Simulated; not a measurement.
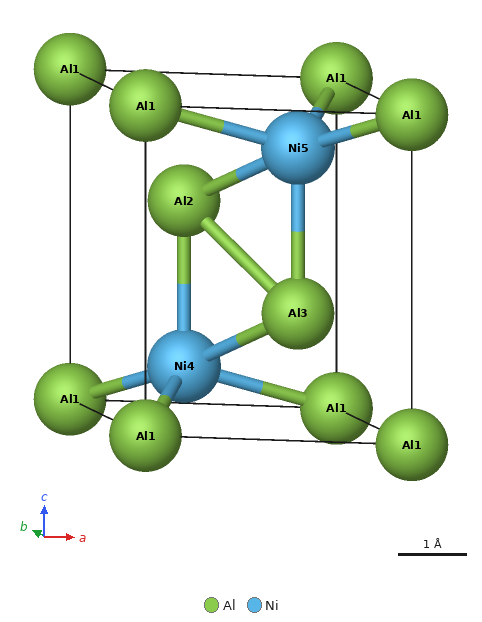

Fig. 1: The structure (ball-and-stick view of the cell of the calculation, seen at an oblique angle; atoms are numbered from 1 in the order of the input).

# What a change does: single-point calculation on Al3Ni2

System: Al3Ni2 (P-3m1, 5 atoms in the cell).
Method of run A: DFT PBE, scalar-relativistic, plane waves, PAW, no spin polarisation.

The structure derives from a Materials Project entry. Text and figures count atoms from 1; the logs count them from 0 in places.

### Input file, run A
```yaml
crystal:
  lattice:
    - [4.0427420992, 0.0, 0.0]
    - [-2.0213710496, 3.5011173589, 0.0]
    - [0.0, 0.0, 4.9053659176]
  atoms:
    - { symbol: Al, position: [0.0, 0.0, 0.0] }
    - { symbol: Al, position: [0.3333333333, 0.6666666667, 0.6476161036] }
    - { symbol: Al, position: [0.6666666667, 0.3333333333, 0.3523838964] }
    - { symbol: Ni, position: [0.3333333333, 0.6666666667, 0.1465844916] }
    - { symbol: Ni, position: [0.6666666667, 0.3333333333, 0.8534155084] }
basis:
  ecutwfc: 420
kpoints:
  mp_grid: { grid: [12, 12, 8] }
hamiltonian:
  xc: pbe
scf:
  occupations: { method: gaussian, width: 0.1 }
output:
  forces: true
  stress: true
  eigenvalues: true
```

Command:
```bash
dft run input.yaml --threads 1 --pin off --max-ram 2560MiB --backend cpu --events-out ev --progress --plain --runs-dir out
```

Hardware: 1 thread of Intel Xeon (Sapphire Rapids), 192 GiB of memory available, shared host.

### Output, shortened to warnings, some set-up lines, iterations and results (run A)
```
Basis set: ecut = 420 eV, 1373 PW (Γ), exchange–correlation on 60×60×72 points (8 copies of the dense FFT grid, shifted against one another)
Symmetry: 12 space group operations
k-points: 131 of 1152
Initial density: superposition of atomic densities (neutral atoms: chi_scale 0, normalization atom), corrected by the library's trained network
[...]
SCF iter   1: F=—  HF=-13295.018102 eV  |F-HF|=—  |Δ(HF+E_count)|=         —  Δρ=2.06e-3  dr2=2.47e-3  ethr=1.77e-3  ⟨swp⟩=6.1  Hψ=16539  notcnv=0
SCF iter   2: F=—  HF=-13295.017921 eV  |F-HF|=—  |Δ(HF+E_count)|=   1.81e-4  Δρ=1.10e-3  dr2=8.01e-4  ethr=5.48e-6  ⟨swp⟩=2.0  Hψ=7037  notcnv=0
SCF iter   3: F=—  HF=-13295.017881 eV  |F-HF|=—  |Δ(HF+E_count)|=   3.96e-5  Δρ=5.26e-4  dr2=2.34e-4  ethr=1.78e-6  ⟨swp⟩=2.4  Hψ=5332  notcnv=0
SCF iter   4: F=—  HF=-13295.017852 eV  |F-HF|=—  |Δ(HF+E_count)|=   2.93e-5  Δρ=2.00e-4  dr2=2.31e-5  ethr=5.19e-7  ⟨swp⟩=2.2  Hψ=5218  notcnv=0
SCF iter   5: F=—  HF=-13295.017853 eV  |F-HF|=—  |Δ(HF+E_count)|=   1.36e-6  Δρ=7.51e-5  dr2=3.26e-6  ethr=5.14e-8  ⟨swp⟩=1.0  Hψ=3581  notcnv=0
SCF iter   6: F=-13295.017853 eV  HF=-13295.017853 eV  |F-HF|=5.39e-8  |Δ(HF+E_count)|=   3.15e-7  Δρ=8.54e-6  dr2=5.86e-8  ethr=2.22e-10  ⟨swp⟩=7.1  Hψ=17565  notcnv=0
SCF 1 converged in 6 iterations: F = -13295.017853 eV  dr2 = 5.86e-8
SCF converged after 6 iterations
Free energy (F): -13295.017853 eV
Harris-Foulkes:  -13295.017853 eV  (|F-HF|=5.39e-8)
Internal energy: -13295.011075 eV  (E = F + TS)
E sigma→0 (E₀):  -13295.014464 eV
Entropy (-TS):   -0.006778 eV (-1.356 meV/atom)
Fermi energy:    10.988115 eV
--- Per-component energies (eV) ---
  E_band       = -774.131840
  E_kinetic    = 642.033272
  E_local      = -10297.285012  (includes V_loc(G=0)·N_el)
  E_nonlocal   = 1299.661384
  E_hartree    = 4478.067710
  E_xc         = -292.003820
  E_vxc        = -309.839899  (∫ρ·V_xc dr)
  E_paw        = -4663.171243  (= ΣΔE_a)
  E_vpaw       = -1064.812097  (= ΣTr[D̂ρ^β])
  E_aug_tail   = 0.000990  (compensation charges beyond the density's cutoff)
  E_ewald      = -4462.314355
  E_smearing   = -0.006778  (= −TS)
  E_closure    = 0.000000  (closes the sum)
  Σ components = -13295.017853   (vs F -13295.017853, Δ=0.00e0)
--- Forces (eV/Å), atoms counted from 1 ---
  atom   1  Al    -0.00000000     0.00000000     0.00000000
  atom   2  Al    -0.00000000     0.00000000    -0.00059173
  atom   3  Al     0.00000000    -0.00000000     0.00059173
  atom   4  Ni    -0.00000000    -0.00000000    -0.00258544
  atom   5  Ni    -0.00000000     0.00000000     0.00258544
  max |Σ_I F_I| component: 2.31e-17 eV/Å
--- Stress (GPa, compression-positive) ---
        0.018415      -0.000000      -0.000000
       -0.000000       0.018415      -0.000000
       -0.000000      -0.000000       0.020472
  P = ⅓ Tr σ = 0.0191 GPa (0.191 kbar)
```

The input of run B differs as follows (lines with − go, lines with + come):
```diff
-    - [0.0, 0.0, 4.9053659176]
+    - [0.1471609775, 0.0, 4.9053659176]
-    - { symbol: Al, position: [0.3333333333, 0.6666666667, 0.6476161036] }
-    - { symbol: Al, position: [0.6666666667, 0.3333333333, 0.3523838964] }
-    - { symbol: Ni, position: [0.3333333333, 0.6666666667, 0.1465844916] }
-    - { symbol: Ni, position: [0.6666666667, 0.3333333333, 0.8534155084] }
+    - { symbol: Al, position: [0.3344483899, 0.6669458987, 0.6475987046] }
+    - { symbol: Al, position: [0.6655516101, 0.3330541013, 0.3524012954] }
+    - { symbol: Ni, position: [0.3317936715, 0.6667298374, 0.1465348336] }
+    - { symbol: Ni, position: [0.6682063285, 0.3332701626, 0.8534651664] }
+  hubbard: { sites: [{ species: Ni, l: d, u_eff: 5.0 }], double_counting: fll }
```

Predict how the results change.

The total energies belong to different models, so their difference says nothing on which is more stable or more accurate. The pressure goes from 0.02 to −0.71 GPa. The largest force goes from 0.003 to 0.096 eV/Å. The SCF takes 10 iterations against 6. The irreducible k-points go from 131 to 580. The plane waves at Γ go from 1373 to 1365. On the same kind of shared host run B took about 10 times as long. The two runs start from different initial densities, which also moves the count.

### Output, shortened to warnings, some set-up lines, iterations and results (run B)
```
Basis set: ecut = 420 eV, 1365 PW (Γ), exchange–correlation on 60×60×72 points (8 copies of the dense FFT grid, shifted against one another)
Symmetry: 2 space group operations
k-points: 580 of 1152
Initial density: superposition of atomic densities (chi_scale 0.1, normalization cell, long waves of neutral atoms under a Hubbard term (reshape's long-wave potential 0.01 eV rms, cloud 2.45 Å wide))
[...]
SCF iter   1: F=—  HF=-13292.680567 eV  |F-HF|=—  |Δ(HF+E_count)|=         —  Δρ=1.50e-1  dr2=1.59e1  ethr=3.10e-3  ⟨swp⟩=6.3  Hψ=72360  notcnv=0
SCF iter   2: F=—  HF=-13292.356290 eV  |F-HF|=—  |Δ(HF+E_count)|=   3.24e-1  Δρ=1.38e-1  dr2=6.57e0  ethr=3.10e-3  ⟨swp⟩=3.4  Hψ=40597  notcnv=0  defer=635
SCF iter   3: F=—  HF=-13291.155445 eV  |F-HF|=—  |Δ(HF+E_count)|=    1.20e0  Δρ=5.18e-2  dr2=3.02e0  ethr=3.10e-3  ⟨swp⟩=2.7  Hψ=37433  notcnv=0  defer=643
SCF iter   4: F=—  HF=-13290.586614 eV  |F-HF|=—  |Δ(HF+E_count)|=   5.69e-1  Δρ=1.76e-2  dr2=1.93e-1  ethr=3.10e-3  ⟨swp⟩=2.2  Hψ=25976  notcnv=0  defer=630
SCF iter   5: F=—  HF=-13290.553972 eV  |F-HF|=—  |Δ(HF+E_count)|=   3.26e-2  Δρ=5.88e-3  dr2=4.67e-2  ethr=4.28e-4  ⟨swp⟩=2.0  Hψ=19383  notcnv=0  defer=630
SCF iter   6: F=—  HF=-13290.535208 eV  |F-HF|=—  |Δ(HF+E_count)|=   1.88e-2  Δρ=3.31e-3  dr2=9.46e-3  ethr=1.04e-4  ⟨swp⟩=2.1  Hψ=26262  notcnv=0  defer=630
SCF iter   7: F=—  HF=-13290.534301 eV  |F-HF|=—  |Δ(HF+E_count)|=   9.08e-4  Δρ=7.67e-4  dr2=3.83e-4  ethr=2.10e-5  ⟨swp⟩=2.5  Hψ=22866  notcnv=0  defer=630
SCF iter   8: F=—  HF=-13290.534310 eV  |F-HF|=—  |Δ(HF+E_count)|=   9.58e-6  Δρ=1.12e-4  dr2=1.45e-5  ethr=8.50e-7  ⟨swp⟩=2.4  Hψ=24011  notcnv=0  defer=630
SCF iter   9: F=—  HF=-13290.534307 eV  |F-HF|=—  |Δ(HF+E_count)|=   3.05e-6  Δρ=5.40e-5  dr2=1.75e-6  ethr=3.22e-8  ⟨swp⟩=2.1  Hψ=24923  notcnv=0  defer=630
SCF iter  10: F=-13290.534307 eV  HF=-13290.534307 eV  |F-HF|=2.29e-8  |Δ(HF+E_count)|=   2.46e-7  Δρ=9.58e-6  dr2=3.39e-8  ethr=2.22e-10  ⟨swp⟩=8.9  Hψ=88940  notcnv=0
SCF 1 converged in 10 iterations: F = -13290.534307 eV  dr2 = 3.39e-8
SCF converged after 10 iterations
Free energy (F): -13290.534307 eV
Harris-Foulkes:  -13290.534307 eV  (|F-HF|=2.29e-8)
Internal energy: -13290.528338 eV  (E = F + TS)
E sigma→0 (E₀):  -13290.531322 eV
Entropy (-TS):   -0.005969 eV (-1.194 meV/atom)
Fermi energy:    10.724642 eV
--- Per-component energies (eV) ---
  E_band       = -769.574655
  E_kinetic    = 647.734030
  E_local      = -10358.049285  (includes V_loc(G=0)·N_el)
  E_nonlocal   = 1315.100856
  E_hartree    = 4529.354036
  E_xc         = -291.294144
  E_vxc        = -308.916537  (∫ρ·V_xc dr)
  E_hubbard    = 4.159443  (on-site DFT+U / exact-exchange correction)
  E_vhub       = -37.101164  (the Hubbard potential's part of the band-sum identity)
  E_paw        = -4675.489646  (= ΣΔE_a)
  E_vpaw       = -1087.072801  (= ΣTr[D̂ρ^β])
  E_aug_tail   = 0.001002  (compensation charges beyond the density's cutoff)
  E_ewald      = -4462.044630
  E_smearing   = -0.005969  (= −TS)
  E_closure    = 0.000000  (closes the sum)
  Σ components = -13290.534307   (vs F -13290.534307, Δ=0.00e0)
--- Forces (eV/Å), atoms counted from 1 ---
  atom   1  Al     0.00000000     0.00000000     0.00000000
  atom   2  Al    -0.00204276     0.00063773     0.08416578
  atom   3  Al     0.00204276    -0.00063773    -0.08416578
  atom   4  Ni    -0.00190923     0.00105678     0.09593808
  atom   5  Ni     0.00190923    -0.00105678    -0.09593808
  max |Σ_I F_I| component: 0.00e0 eV/Å
--- Stress (GPa, compression-positive) ---
       -0.871962      -0.075560      -2.674565
       -0.075560      -0.866741       0.011483
       -2.674566       0.011483      -0.403784
  P = ⅓ Tr σ = -0.7142 GPa (-7.142 kbar)
Occupation matrices written to [file]
```

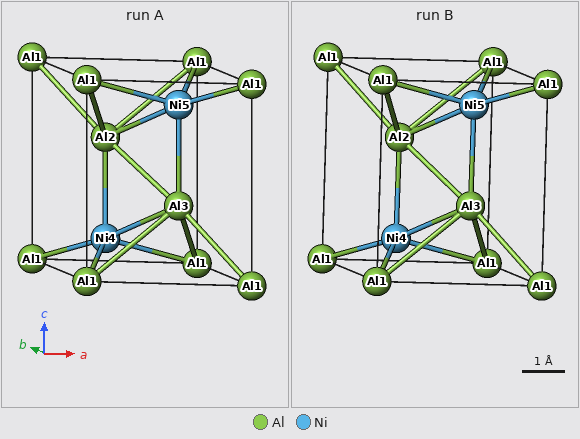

Fig. 2: The two input geometries at one scale (ball-and-stick view of the cell of the calculation, seen slightly off an axis). The largest moves relative to the cell, 0.006 Å, are those of Ni4 and Ni5. Largest moves by element: Ni 0.006 Å, Al 0.004 Å. (The mean shift of all atoms is removed.) The drawn cell changes at constant volume: a = b stay at 4.043 Å, c 4.905 → 4.908 Å (0.0 %), α 90.0° → 90.9°, β 90.0° → 88.3°. Among the contacts that change: Al2–Al3 2.747 → 2.786 Å, Al1–Al2 2.904 → 2.871 Å, Al2–Ni5 2.543 → 2.570 Å, Ni4–Ni5 2.742 → 2.764 Å.

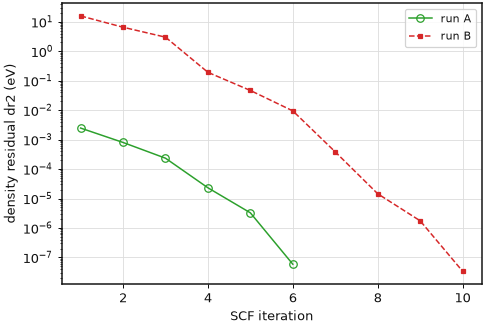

Fig. 3: Convergence of the two runs: density residual dr2 against the SCF iteration. Run A takes 6 iterations in all, and run B takes 10.

### The two runs side by side

```tsv
quantity	run A	run B
outcome	converged	converged
free energy per atom (eV)	−2659.0036	−2658.1069
energy per atom, smearing taken to zero (eV)	−2659.0029	−2658.1063
gap on the mesh (eV)	0.00	0.00
pressure (GPa)	0.02	−0.71
largest force (eV/Å)	0.003	0.096
SCF iterations	6	10
irreducible k-points	131	580
plane waves at Γ	1373	1365
wall time (shared host)	9.5 s	98 s
```

For both runs: The run has no spin polarisation, so a magnetic state may lie lower.
